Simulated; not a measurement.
**What a change does: single-point calculation on TiO$_{2}$**

System: TiO$_{2}$ (I4₁/amd, 6 atoms in the cell).
Method of the first run: DFT, r2SCAN, PAW, plane waves, scalar-relativistic, spin-polarised.

The structure derives from an entry of the Crystallography Open Database. Text and figures count atoms from 1; the logs count them from 0 in places.

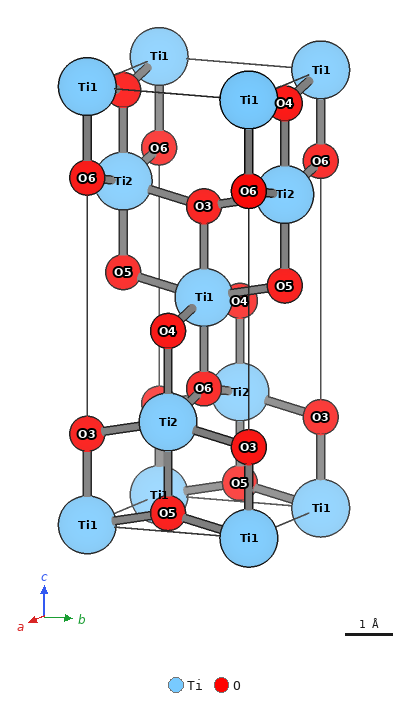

The input geometry (ball-and-stick view of the cell 2 times as large as that of the calculation, set on its symmetry axes, seen slightly off an axis; atoms are numbered from 1 in the order of the input). Near neighbours in the crystal (not all of them lie inside the picture): Ti has 6 O at 1.94 to 1.99 Å; O has 3 Ti at 1.94 to 1.99 Å.

Input file, the first run:
```yaml
crystal:
  lattice:
    - [-1.89855, 1.89855, 4.7895]
    - [1.89855, -1.89855, 4.7895]
    - [1.89855, 1.89855, -4.7895]
  atoms:
    - { symbol: Ti, position: [0.0, 0.0, 0.0] }
    - { symbol: Ti, position: [0.75, 0.25, 0.5] }
    - { symbol: O, position: [0.2078, 0.2078, 0.0] }
    - { symbol: O, position: [0.9578, 0.4578, 0.5] }
    - { symbol: O, position: [0.5422, 0.0422, 0.5] }
    - { symbol: O, position: [0.7922, 0.7922, 0.0] }
hamiltonian:
  xc: r2scan
  pseudopotentials: { kind: paw }
basis:
  ecutwfc: 500
kpoints:
  mp_grid: { grid: [5, 5, 6] }
scf:
  occupations: { method: fermi_dirac, width: 0.03 }
  lower_state_search: "off"
output:
  forces: true
  stress: true
magnetization:
  spin_polarized: true
```

Command:
```bash
dft run input.yaml --threads 2 --pin off --max-ram 5120MiB --backend cpu --events-out ev --progress --plain --runs-dir out
```

Hardware: 2 threads of Intel Xeon (Sapphire Rapids), 16 GiB of memory available, shared host.

Output, shortened to warnings, some set-up lines, iterations and results (the first run):
```
Warning: crystal.symmetry: narrowed to the stabiliser of the k-point mesh — unitary ops 16 → 4; excluded 12 operations that carry a point of the 5×5×6 mesh (shift [0, 0, 0]) off the mesh (the run samples exactly the mesh kpoints.mp_grid names, as under crystal.symmetry.detect: false, and its converged state has the mesh's symmetry, not the crystal's; ε∞, the Born charges and the force constants …
Basis set: ecut = 500 eV, 1701 PW (Γ), FFT grids on a1+a3, a2+a3, a3, exchange–correlation on 120×120×180 points (64 copies of the dense FFT grid, shifted against one another)
Symmetry: 4 space group operations
k-points: 48 of 150
Initial density: superposition of atomic densities (chi_scale 0.1, normalization cell, long waves kept (reshape's long-wave potential 0.00 eV rms))
[...]
SCF iter   1: F=-7290.770193 eV  HF=-7292.863216 eV  |F-HF|=2.09e0  |Δ(HF+E_count)|=         —  Δρ=3.80e-2 (↑3.80e-2 ↓3.80e-2)  dr2=4.22e0  dr2_τ=1.81e-1  dr2_m=0.00e0  …
SCF iter   2: F=-7290.917518 eV  HF=-7291.687468 eV  |F-HF|=7.70e-1  |Δ(HF+E_count)|=    1.18e0  Δρ=2.84e-2 (↑2.84e-2 ↓2.83e-2)  dr2=1.57e0  dr2_τ=8.11e-2  dr2_m=6.17e-2  …
SCF iter   3: F=-7292.350008 eV  HF=-7292.455279 eV  |F-HF|=1.05e-1  |Δ(HF+E_count)|=         —  Δρ=2.35e-2 (↑2.33e-2 ↓2.35e-2)  dr2=8.96e-1  dr2_τ=5.76e-2  dr2_m=5.19e-2  …
SCF iter   4: F=-7292.585001 eV  HF=-7292.556679 eV  |F-HF|=2.83e-2  |Δ(HF+E_count)|=         —  Δρ=1.31e-2 (↑1.31e-2 ↓1.31e-2)  dr2=3.49e-1  dr2_τ=5.78e-3  dr2_m=0.00e0  …
SCF iter   5: F=-7292.639046 eV  HF=-7292.599784 eV  |F-HF|=3.93e-2  |Δ(HF+E_count)|=   4.31e-2  Δρ=9.88e-3 (↑9.88e-3 ↓9.88e-3)  dr2=1.29e-1  dr2_τ=5.34e-3  dr2_m=0.00e0  …
SCF iter   6: F=-7292.624844 eV  HF=-7292.646506 eV  |F-HF|=2.17e-2  |Δ(HF+E_count)|=   4.67e-2  Δρ=5.59e-3 (↑5.59e-3 ↓5.59e-3)  dr2=7.56e-2  dr2_τ=1.31e-3  dr2_m=0.00e0  …
SCF iter   7: F=-7292.656508 eV  HF=-7292.656365 eV  |F-HF|=1.43e-4  |Δ(HF+E_count)|=   9.86e-3  Δρ=8.00e-4 (↑8.00e-4 ↓8.00e-4)  dr2=9.29e-4  dr2_τ=3.49e-5  dr2_m=0.00e0  …
SCF iter   8: F=-7292.657094 eV  HF=-7292.657156 eV  |F-HF|=6.25e-5  |Δ(HF+E_count)|=   7.92e-4  Δρ=3.00e-4 (↑3.00e-4 ↓3.00e-4)  dr2=1.22e-4  dr2_τ=6.40e-6  dr2_m=0.00e0  …
SCF iter   9: F=-7292.657144 eV  HF=-7292.657164 eV  |F-HF|=2.04e-5  |Δ(HF+E_count)|=   8.04e-6  Δρ=1.09e-4 (↑1.09e-4 ↓1.09e-4)  dr2=2.23e-5  dr2_τ=1.12e-6  dr2_m=0.00e0  …
SCF iter  10: F=-7292.657159 eV  HF=-7292.657160 eV  |F-HF|=1.01e-6  |Δ(HF+E_count)|=   4.70e-6  Δρ=2.58e-5 (↑2.58e-5 ↓2.58e-5)  dr2=1.15e-6  dr2_τ=1.99e-8  dr2_m=0.00e0  …
SCF iter  11: F=-7292.657159 eV  HF=-7292.657159 eV  |F-HF|=1.48e-8  |Δ(HF+E_count)|=   1.86e-7  Δρ=3.38e-6 (↑3.38e-6 ↓3.38e-6)  dr2=1.73e-8  dr2_τ=2.97e-10  dr2_m=0.00e0  …
SCF 1 converged in 11 iterations: F = -7292.657159 eV  dr2 = 1.73e-8
SCF converged after 11 iterations
Magnetization: 0.0000 μB (24.0000 up, 24.0000 down)
Absolute magnetization: 0.0000 μB (∫|ρ↑−ρ↓|)
Spin contamination: 0.0000 ħ² per cell (⟨S²⟩ above its minimum at these occupations)
Per-site moments (μB) at R_I (Å): [(0.0, 0.8007067099771434), (0.0, 0.8007067099771434), (0.0, 0.8007067099771434), (0.0, 0.8007067099771434), (0.0, 0.8007067099771435), (0.0, 0.8007067099771434)]
Free energy (F): -7292.657159 eV
Harris-Foulkes:  -7292.657159 eV  (|F-HF|=1.48e-8)
Internal energy: -7292.657159 eV  (E = F + TS)
E sigma→0 (E₀):  -7292.657159 eV
Fermi energy:    8.042901 eV
--- Per-component energies (eV) ---
  E_band       = -514.152350
  E_kinetic    = 1249.998974
  E_local      = -3583.541695  (includes V_loc(G=0)·N_el)
  E_nonlocal   = 191.832976
  E_hartree    = 1386.185227
  E_xc         = -482.323100
  E_vxc        = -692.784323  (∫ρ·V_xc dr)
  E_paw        = -2747.308145  (= ΣΔE_a)
  E_vpaw       = -497.907778  (= ΣTr[D̂ρ^β])
  E_aug_tail   = 0.004502  (compensation charges beyond the density's cutoff)
  E_vtau       = 45.871140  (kinetic-family band-sum trace: ∫τ·v_τ [+ j·A + Jᵃ·Aᵃ] dr)
  E_ewald      = -3306.871220
  E_core_change = -0.634678  (= ΣΔE_core)
  E_smearing   = -0.000000  (= −TS)
  E_closure    = -0.000000  (closes the sum)
  Σ components = -7292.657159   (vs F -7292.657159, Δ=0.00e0)
--- Forces (eV/Å), atoms counted from 1 ---
  atom   1  Ti    -0.00006170     0.00006170     0.00000000
  atom   2  Ti     0.00006170    -0.00006170     0.00000000
  atom   3  O     -0.00000558    -0.00003864    -0.06834163
  atom   4  O     -0.00003864    -0.00000558    -0.06834163
  atom   5  O      0.00000558     0.00003864     0.06834163
  atom   6  O      0.00003864     0.00000558     0.06834163
  max |Σ_I F_I| component: 0.00e0 eV/Å
--- Stress (GPa, compression-positive) ---
       -2.505484       0.000296      -0.000306
        0.000296      -2.505484      -0.000306
       -0.000306      -0.000306      -2.136694
  P = ⅓ Tr σ = -2.3826 GPa (-23.826 kbar)
```

For the second run the input was changed thus:
```diff
-    - { symbol: Ti, position: [0.0, 0.0, 0.0] }
-    - { symbol: Ti, position: [0.75, 0.25, 0.5] }
+    - { symbol: Ti, position: [0.0, 0.0, 0.0], spin: 1.0 }
+    - { symbol: Ti, position: [0.75, 0.25, 0.5], spin: 1.0 }
```

Predict how the results change.

The energy is the same within 0.01 meV per atom. The SCF takes 17 iterations against 11. On the same kind of shared host the second run took about 2.5 times as long.

Output, shortened to warnings, some set-up lines, iterations and results (the second run):
```
Warning: crystal.symmetry: narrowed to the stabiliser of the k-point mesh — unitary ops 16 → 4; excluded 12 operations that carry a point of the 5×5×6 mesh (shift [0, 0, 0]) off the mesh (the run samples exactly the mesh kpoints.mp_grid names, as under crystal.symmetry.detect: false, and its converged state has the mesh's symmetry, not the crystal's; ε∞, the Born charges and the force constants …
WARN: the starting moments were not kept: the SCF closed with an absolute magnetisation of 2.5e-6 μB, where they sum to 2 μB in size (2 sites). That is at most 0.1 of that sum. Measured as dr2_m measures the in/out step, that magnetisation stands 9.5e-13 eV from none, at or under the dr2_threshold of 1.0e-7 eV: it is no larger than a step whose dr2_m would equal this threshold. The system may …
Basis set: ecut = 500 eV, 1701 PW (Γ), FFT grids on a1+a3, a2+a3, a3, exchange–correlation on 120×120×180 points (64 copies of the dense FFT grid, shifted against one another)
Symmetry: 4 space group operations
k-points: 48 of 150
Initial density: superposition of atomic densities (chi_scale 0.1, normalization cell, long waves kept (reshape's long-wave potential 0.00 eV rms))
[...]
SCF iter   1: F=-7290.755400 eV  HF=-7292.359802 eV  |F-HF|=1.60e0  |Δ(HF+E_count)|=         —  Δρ=6.16e-2 (↑6.16e-2 ↓5.23e-2)  dr2=4.18e0  dr2_τ=2.26e-1  dr2_m=1.16e0  …
SCF iter   2: F=-7292.321710 eV  HF=-7292.212545 eV  |F-HF|=1.09e-1  |Δ(HF+E_count)|=   1.47e-1  Δρ=4.19e-2 (↑3.02e-2 ↓4.19e-2)  dr2=8.81e-1  dr2_τ=6.15e-2  dr2_m=5.54e-1  …
SCF iter   3: F=-7292.582267 eV  HF=-7292.385388 eV  |F-HF|=1.97e-1  |Δ(HF+E_count)|=   1.73e-1  Δρ=2.66e-2 (↑2.66e-2 ↓2.56e-2)  dr2=3.45e-1  dr2_τ=1.12e-2  dr2_m=3.16e-1  …
SCF iter   4: F=-7292.635957 eV  HF=-7292.555891 eV  |F-HF|=8.01e-2  |Δ(HF+E_count)|=   1.71e-1  Δρ=1.77e-2 (↑1.77e-2 ↓1.75e-2)  dr2=3.23e-2  dr2_τ=5.27e-3  dr2_m=1.73e-1  …
SCF iter   5: F=-7292.644593 eV  HF=-7292.609065 eV  |F-HF|=3.55e-2  |Δ(HF+E_count)|=   5.32e-2  Δρ=1.31e-2 (↑1.31e-2 ↓1.18e-2)  dr2=5.55e-3  dr2_τ=1.88e-3  dr2_m=9.73e-2  …
[... 8 lines ...]
SCF iter  14: F=-7292.657159 eV  HF=-7292.657159 eV  |F-HF|=4.30e-9  |Δ(HF+E_count)|=   9.11e-8  Δρ=3.66e-6 (↑3.66e-6 ↓2.77e-6)  dr2=5.78e-9  dr2_τ=3.61e-10  dr2_m=5.14e-9  …
SCF iter  15: F=-7292.657159 eV  HF=-7292.657159 eV  |F-HF|=2.25e-9  |Δ(HF+E_count)|=   6.52e-9  Δρ=1.47e-6 (↑1.47e-6 ↓1.44e-6)  dr2=3.67e-11  dr2_τ=5.00e-11  dr2_m=1.32e-9  …
SCF iter  16: F=-7292.657159 eV  HF=-7292.657159 eV  |F-HF|=1.93e-10  |Δ(HF+E_count)|=   2.71e-9  Δρ=4.78e-7 (↑4.78e-7 ↓4.64e-7)  dr2=2.58e-12  dr2_τ=4.30e-12  dr2_m=1.39e-10 …
SCF iter  17: F=-7292.657159 eV  HF=-7292.657159 eV  |F-HF|=1.36e-11  |Δ(HF+E_count)|=  2.43e-10  Δρ=1.04e-7 (↑8.96e-8 ↓1.04e-7)  dr2=3.60e-13  dr2_τ=3.59e-13  dr2_m=5.75e-12 …
SCF 1 converged in 17 iterations: F = -7292.657159 eV  dr2 = 3.60e-13
this state was not tested for a lower state beside it, because the mixer in use, unlike msr1, does not test its closes by its own steps (another_mixer; see scf.mixing.algorithm and scf.lower_state_search)
SCF converged after 17 iterations
Magnetization: 0.0000 μB (24.0000 up, 24.0000 down)
Absolute magnetization: 0.0000 μB (∫|ρ↑−ρ↓|, with the PAW one-centre terms)
Spin contamination: 0.0000 ħ² per cell (⟨S²⟩ above its minimum at these occupations)
Per-site moments (μB) at R_I (Å): [(2.946425510970169e-7, 0.8007067099771434), (2.9464255127808604e-7, 0.8007067099771434), (-1.8089664160492777e-7, 0.8007067099771434), (-1.8089664162828886e-7, 0.8007067099771434), (-1.8089664151043357e-7, 0.8007067099771435), (-1.80896641584243e-7, …
Free energy (F): -7292.657159 eV
Harris-Foulkes:  -7292.657159 eV  (|F-HF|=1.36e-11)
Internal energy: -7292.657159 eV  (E = F + TS)
E sigma→0 (E₀):  -7292.657159 eV
Fermi energy:    8.042871 eV
--- Per-component energies (eV) ---
  E_band       = -514.153916
  E_kinetic    = 1249.998679
  E_local      = -3583.543781  (includes V_loc(G=0)·N_el)
  E_nonlocal   = 191.833420
  E_hartree    = 1386.187232
  E_xc         = -482.322790
  E_vxc        = -692.783906  (∫ρ·V_xc dr)
  E_paw        = -2747.308523  (= ΣΔE_a)
  E_vpaw       = -497.908397  (= ΣTr[D̂ρ^β])
  E_aug_tail   = 0.004502  (compensation charges beyond the density's cutoff)
  E_vtau       = 45.871126  (kinetic-family band-sum trace: ∫τ·v_τ [+ j·A + Jᵃ·Aᵃ] dr)
  E_ewald      = -3306.871220
  E_core_change = -0.634678  (= ΣΔE_core)
  E_smearing   = -0.000000  (= −TS)
  E_closure    = -0.000000  (closes the sum)
  Σ components = -7292.657159   (vs F -7292.657159, Δ=0.00e0)
--- Forces (eV/Å), atoms counted from 1 ---
  atom   1  Ti    -0.00006492     0.00006492     0.00000000
  atom   2  Ti     0.00006492    -0.00006492     0.00000000
  atom   3  O     -0.00000555    -0.00003719    -0.06834251
  atom   4  O     -0.00003719    -0.00000555    -0.06834251
  atom   5  O      0.00000555     0.00003719     0.06834251
  atom   6  O      0.00003719     0.00000555     0.06834251
  max |Σ_I F_I| component: 0.00e0 eV/Å
--- Stress (GPa, compression-positive) ---
       -2.505405       0.000296      -0.000316
        0.000296      -2.505405      -0.000316
       -0.000316      -0.000316      -2.136554
  P = ⅓ Tr σ = -2.3825 GPa (-23.825 kbar)
```

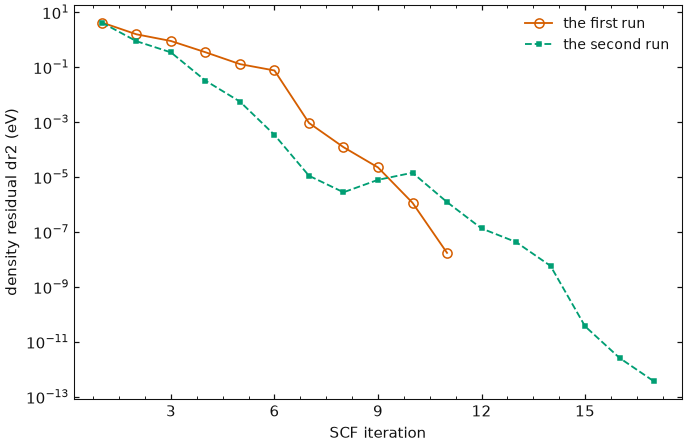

Convergence of the two runs: density residual dr2 against the SCF iteration. The first run takes 11 iterations in all, and the second run takes 17.

The two runs side by side:

| quantity | the first run | the second run |
| --- | --- | --- |
| outcome | converged | converged |
| free energy per atom (eV) | −1215.4429 | −1215.4429 |
| net moment of the cell (μB) | 0.00 | 0.00 |
| absolute moment of the cell (μB) | 0.00 | 0.00 |
| pressure (GPa) | −2.38 | −2.38 |
| largest force (eV/Å) | 0.068 | 0.068 |
| SCF iterations | 11 | 17 |
| irreducible k-points | 48 | 48 |
| plane waves at Γ | 1701 | 1701 |
| wall time (shared host) | 8 s | 20 s |

For the first run: Warnings: spin is on but no starting moments are given; the k-point mesh lowers the symmetry that the run can use. For the second run: Warnings: starting moments were lost or changed; no lower state was ruled out; the k-point mesh lowers the symmetry that the run can use.
